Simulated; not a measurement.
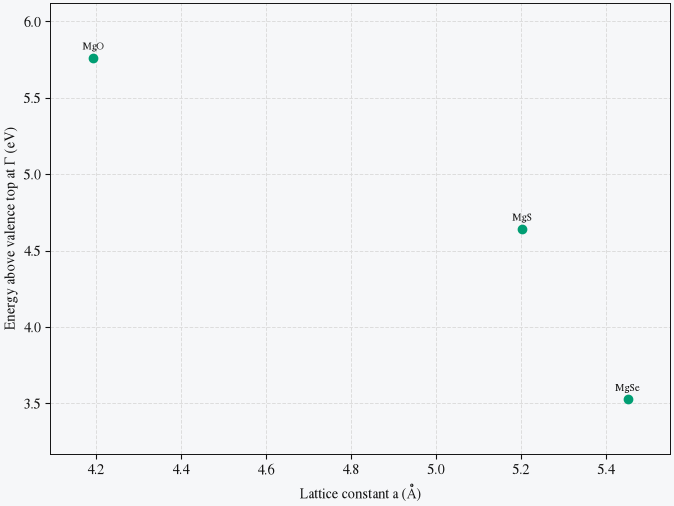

Lowest conduction level at Γ, counted from the valence-band top at Γ, for three rocksalt crystals against the lattice constant, each in its database cell. All by LAPW with r2SCAN, without spin-orbit coupling, no moments; potentials: all-electron LAPW.

> How does the value at Γ change from O to Se?

MgO 5.76, MgS 4.64 and MgSe 3.53 eV: it falls at each step to the heavier element.

| compound | a (Å) | k mesh | Γ (eV) | smallest gap found (eV) |
| --- | --- | --- | --- | --- |
| MgO | 4.194 | 11×11×11 | 5.76 | 5.76 |
| MgS | 5.203 | 10×10×10 | 4.64 | 3.46 |
| MgSe | 5.451 | 8×8×8 | 3.53 | 2.50 |

LDA, GGA and most meta-GGA functionals understate gaps. MgO: the cell is a database's computed one. MgSe: spin-orbit coupling is left out, which matters for Se. The cells aren't all at rest for this functional, so they lie at different pressures. In MgS and MgSe the smallest gap lies off the points plotted.

Time and hardware: 3 timed runs behind this (inputs of 2 atoms) took 9.1 to 10 s of wall time each, on one thread of Arm Neoverse V1 (where recorded). Among them: r2SCAN band structure, 9.1 s. Some hosts were shared, so the times are rough. The program was a development build.
